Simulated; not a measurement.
## Two runs on GaAs

System: GaAs (F-43m, 2 atoms in the cell).
Method of run A: DFT, LDA, plane waves, PAW, no spin polarisation.

The structure derives from a Materials Project entry. Text and figures count atoms from 1; the logs count them from 0 in places.

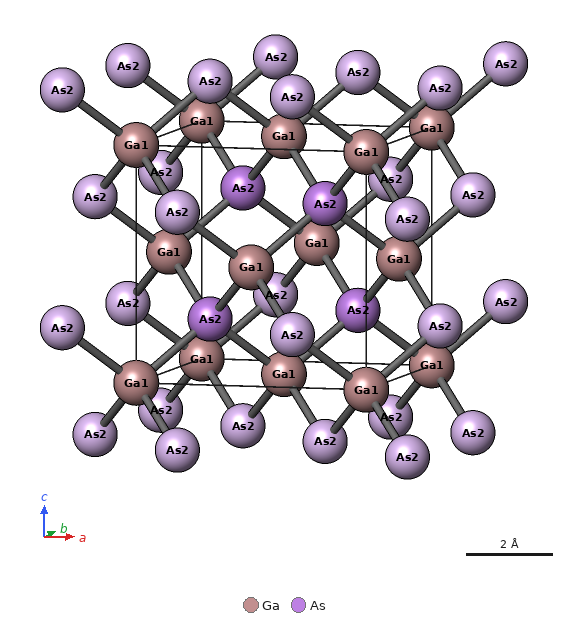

**Figure 1.** The structure as given in the input (ball-and-stick view of the cell 4 times as large as that of the calculation, set on its symmetry axes, seen slightly off an axis; neighbours outside the cell are drawn fainter; atoms are numbered from 1 in the order of the input). Near neighbours in the crystal (not all of them lie inside the picture): Ga has 4 As at 2.43 Å; As has 4 Ga at 2.43 Å.

**Input file, run A**
```yaml
crystal:
  lattice:
    - [0.0, 2.801690796, 2.801690796]
    - [2.801690796, 0.0, 2.801690796]
    - [2.801690796, 2.801690796, 0.0]
  atoms:
    - { symbol: Ga, position: [0.0, 0.0, 0.0] }
    - { symbol: As, position: [0.75, 0.75, 0.75] }
basis:
  ecutwfc: 420
kpoints:
  mp_grid: { grid: [15, 15, 15] }
hamiltonian:
  xc: lda
scf:
  occupations: { method: gaussian, width: 0.02 }
output:
  forces: true
  eigenvalues: true
  stress: true
```

Launched with:
```bash
dft run input.yaml --threads 4 --pin off --max-ram 8192MiB --backend cpu --events-out ev --progress --plain --runs-dir out
```

Hardware: 4 threads of Intel Xeon @ 2.70GHz, 189 GiB of memory available, shared host.

**Output, shortened to warnings, some set-up lines, iterations and results (run A)**
```
Basis set: ecut = 420 eV, 869 PW (Γ)
Symmetry: 24 space group operations
k-points: 120 of 3375 (time reversal used)
Initial density: superposition of atomic densities (neutral atoms: chi_scale 0, normalization atom), corrected by the library's trained network
[...]
SCF iter   1: F=—  HF=-8481.300947 eV  |F-HF|=—  |Δ(HF+E_count)|=         —  Δρ=5.24e-3  dr2=7.80e-3  ethr=1.77e-3  ⟨swp⟩=6.0  Hψ=10184  notcnv=0
SCF iter   2: F=—  HF=-8481.298064 eV  |F-HF|=—  |Δ(HF+E_count)|=   2.88e-3  Δρ=2.56e-3  dr2=1.07e-3  ethr=2.79e-5  ⟨swp⟩=2.4  Hψ=4514  notcnv=0
SCF iter   3: F=—  HF=-8481.297997 eV  |F-HF|=—  |Δ(HF+E_count)|=   6.64e-5  Δρ=7.04e-4  dr2=1.85e-4  ethr=3.81e-6  ⟨swp⟩=2.0  Hψ=3709  notcnv=0
SCF iter   4: F=—  HF=-8481.297922 eV  |F-HF|=—  |Δ(HF+E_count)|=   7.53e-5  Δρ=2.66e-4  dr2=1.36e-5  ethr=6.60e-7  ⟨swp⟩=2.0  Hψ=3240  notcnv=0
SCF iter   5: F=—  HF=-8481.297919 eV  |F-HF|=—  |Δ(HF+E_count)|=   3.18e-6  Δρ=1.50e-5  dr2=1.01e-7  ethr=4.87e-8  ⟨swp⟩=2.0  Hψ=2842  notcnv=0
SCF iter   6: F=-8481.297919 eV  HF=-8481.297919 eV  |F-HF|=3.38e-9  |Δ(HF+E_count)|=   1.66e-9  Δρ=4.35e-6  dr2=4.26e-9  ethr=3.57e-10  ⟨swp⟩=4.9  Hψ=9294  notcnv=0
SCF 1 converged in 6 iterations: F = -8481.297919 eV  dr2 = 4.26e-9
SCF converged after 6 iterations
Free energy (F): -8481.297919 eV
Harris-Foulkes:  -8481.297919 eV  (|F-HF|=3.38e-9)
Internal energy: -8481.297919 eV  (E = F + TS)
E sigma→0 (E₀):  -8481.297919 eV
Fermi energy:    8.481370 eV
--- Per-component energies (eV) ---
  E_band       = -315.037535
  E_kinetic    = 220.937281
  E_local      = -3887.733731  (includes V_loc(G=0)·N_el)
  E_nonlocal   = -238.596925
  E_hartree    = 1958.208032
  E_xc         = -148.330683
  E_vxc        = -138.916883  (∫ρ·V_xc dr)
  E_paw        = -3666.623114  (= ΣΔE_a)
  E_vpaw       = -187.146419  (= ΣTr[D̂ρ^β])
  E_aug_tail   = -0.000107  (compensation charges beyond the density's cutoff)
  E_ewald      = -2722.962382
  E_core_change = 3.803710  (= ΣΔE_core)
  E_smearing   = -0.000000  (= −TS)
  E_closure    = -0.000000  (closes the sum)
  Σ components = -8481.297919   (vs F -8481.297919, Δ=0.00e0)
--- Forces (eV/Å), atoms counted from 1 ---
  atom   1  Ga    -0.00000000     0.00000000     0.00000000
  atom   2  As     0.00000000    -0.00000000     0.00000000
  max |Σ_I F_I| component: 1.60e-16 eV/Å
--- Stress (GPa, compression-positive) ---
        0.000405      -0.000000      -0.000000
       -0.000000       0.000405       0.000000
       -0.000000       0.000000       0.000405
  P = ⅓ Tr σ = 0.0004 GPa (0.004 kbar)
```

The input of run B differs as follows (lines with − go, lines with + come):
```diff
+  xc_grid: 2
-  mp_grid: { grid: [15, 15, 15] }
+  mp_grid: { grid: [12, 12, 12] }
+  band_path: { path: [VBM, CBM], npoints: 2 }
```

How does run B compare with run A?

The free energy of run B is 0.18 meV per atom higher, the joint effect of these numerical settings. The number of SCF iterations is the same. The irreducible k-points go from 120 to 72. On the same kind of shared host run B took about 1.9 times as long.

**Output, shortened to warnings, some set-up lines, iterations and results (run B)**
```
Basis set: ecut = 420 eV, 869 PW (Γ), exchange–correlation on 54×54×54 points (8 copies of the dense FFT grid, shifted against one another)
Symmetry: 24 space group operations
k-points: 72 of 1728 (time reversal used)
Initial density: superposition of atomic densities (neutral atoms: chi_scale 0, normalization atom), corrected by the library's trained network
[...]
SCF iter   1: F=—  HF=-8481.300562 eV  |F-HF|=—  |Δ(HF+E_count)|=         —  Δρ=5.23e-3  dr2=7.73e-3  ethr=1.77e-3  ⟨swp⟩=6.0  Hψ=6131  notcnv=0
SCF iter   2: F=—  HF=-8481.297706 eV  |F-HF|=—  |Δ(HF+E_count)|=   2.86e-3  Δρ=2.55e-3  dr2=1.06e-3  ethr=2.76e-5  ⟨swp⟩=2.5  Hψ=2751  notcnv=0
SCF iter   3: F=—  HF=-8481.297640 eV  |F-HF|=—  |Δ(HF+E_count)|=   6.59e-5  Δρ=6.99e-4  dr2=1.81e-4  ethr=3.78e-6  ⟨swp⟩=2.0  Hψ=2222  notcnv=0
SCF iter   4: F=—  HF=-8481.297567 eV  |F-HF|=—  |Δ(HF+E_count)|=   7.27e-5  Δρ=2.64e-4  dr2=1.35e-5  ethr=6.47e-7  ⟨swp⟩=2.0  Hψ=1956  notcnv=0
SCF iter   5: F=—  HF=-8481.297564 eV  |F-HF|=—  |Δ(HF+E_count)|=   3.80e-6  Δρ=1.51e-5  dr2=1.00e-7  ethr=4.84e-8  ⟨swp⟩=2.1  Hψ=1738  notcnv=0
SCF iter   6: F=-8481.297564 eV  HF=-8481.297564 eV  |F-HF|=4.32e-9  |Δ(HF+E_count)|=  1.27e-10  Δρ=4.55e-6  dr2=4.66e-9  ethr=3.57e-10  ⟨swp⟩=4.9  Hψ=5560  notcnv=0
SCF 1 converged in 6 iterations: F = -8481.297564 eV  dr2 = 4.66e-9
NSCF: frozen V_eff on 16 k-points
NSCF: frozen V_eff on 16 k-points
NSCF: frozen V_eff on 16 k-points
NSCF: frozen V_eff on 9 k-points
NSCF: frozen V_eff on 5 k-points
NSCF: frozen V_eff on 2 k-points
NSCF: frozen V_eff on 2 k-points
NSCF: frozen V_eff on 2 k-points
NSCF: frozen V_eff on 2 k-points
NSCF: frozen V_eff on 2 k-points
NSCF: frozen V_eff on 2 k-points
NSCF: frozen V_eff on 3 k-points
SCF converged after 6 iterations
Free energy (F): -8481.297564 eV
Harris-Foulkes:  -8481.297564 eV  (|F-HF|=4.32e-9)
Internal energy: -8481.297564 eV  (E = F + TS)
E sigma→0 (E₀):  -8481.297564 eV
Fermi energy:    8.481527 eV
--- Per-component energies (eV) ---
  E_band       = -315.033857
  E_kinetic    = 220.937808
  E_local      = -3887.741464  (includes V_loc(G=0)·N_el)
  E_nonlocal   = -238.591659
  E_hartree    = 1958.216212
  E_xc         = -148.328622
  E_vxc        = -138.914653  (∫ρ·V_xc dr)
  E_paw        = -3666.631059  (= ΣΔE_a)
  E_vpaw       = -187.159840  (= ΣTr[D̂ρ^β])
  E_aug_tail   = -0.000107  (compensation charges beyond the density's cutoff)
  E_ewald      = -2722.962382
  E_core_change = 3.803710  (= ΣΔE_core)
  E_smearing   = -0.000000  (= −TS)
  E_closure    = -0.000000  (closes the sum)
  Σ components = -8481.297564   (vs F -8481.297564, Δ=0.00e0)
--- Forces (eV/Å), atoms counted from 1 ---
  atom   1  Ga    -0.00000000    -0.00000000     0.00000000
  atom   2  As     0.00000000     0.00000000     0.00000000
  max |Σ_I F_I| component: 2.04e-16 eV/Å
--- Stress (GPa, compression-positive) ---
       -0.005719      -0.000000      -0.000000
        0.000000      -0.005719       0.000000
        0.000000       0.000000      -0.005719
  P = ⅓ Tr σ = -0.0057 GPa (-0.057 kbar)
```

**The two runs side by side**

| quantity | run A | run B |
| --- | --- | --- |
| outcome | converged | converged |
| free energy per atom (eV) | −4240.6490 | −4240.6488 |
| gap on the mesh (eV) | 0.49 | 0.49 |
| pressure (GPa) | 0.00 | −0.01 |
| largest force (eV/Å) | 0.000 | 0.000 |
| SCF iterations | 6 | 6 |
| irreducible k-points | 120 | 72 |
| plane waves at Γ | 869 | 869 |
| wall time (shared host) | 2.5 s | 4.8 s |
